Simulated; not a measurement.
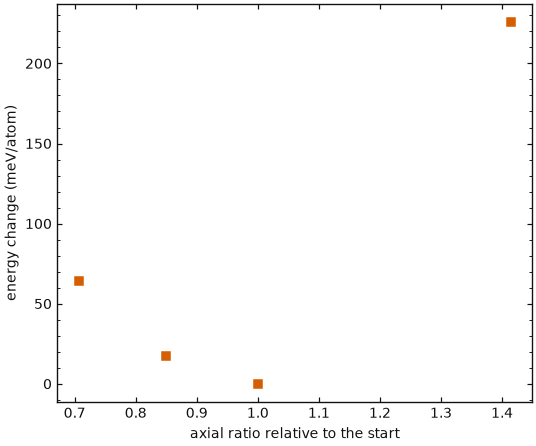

The picture above shows the energy change against relative axial ratio for MgSe, space group F-43m (No. 216).

Structure:
```yaml
crystal:
  lattice:
    - [0.00000, 2.96893, 2.96893]
    - [2.96893, 0.00000, 2.96893]
    - [2.96893, 2.96893, 0.00000]
  atoms:
    - { symbol: Mg, position: [0.00000, 0.00000, 0.00000] }
    - { symbol: Se, position: [0.25000, 0.25000, 0.25000] }
```

Calculation: deformation of a crystal at fixed volume, lengths along the axis scaled against those across it, fractional coordinates fixed, by plane-wave density functional theory with PAW datasets, free energies less that of the undisturbed cell; scalar-relativistic. Level: PBE, no spin polarisation.

- wave cutoff: 420 eV
- k mesh: 8×8×8
- occupations: Gaussian
- smearing width: 0.05 eV
- k shift: (0, 0, 0) (mesh steps)
- start: as given
- path: tetragonal
- axis direction: (0, 0, 1) (Cartesian unit vector)

The points at relative axial ratio 0.780 and 1.200 are left out of the plot. What values does the calculation give there?

```csv
axial ratio relative to the start,energy change (meV/atom)
0.780,35
1.200,46
```

Note: reference crystal is not relaxed.

Run times: 6 of the runs behind this (PBE single point; inputs of 2 atoms) took 2.2 to 4.5 s of wall time each (median 3.8 s), on one thread (processor not recorded). The program was a development build.
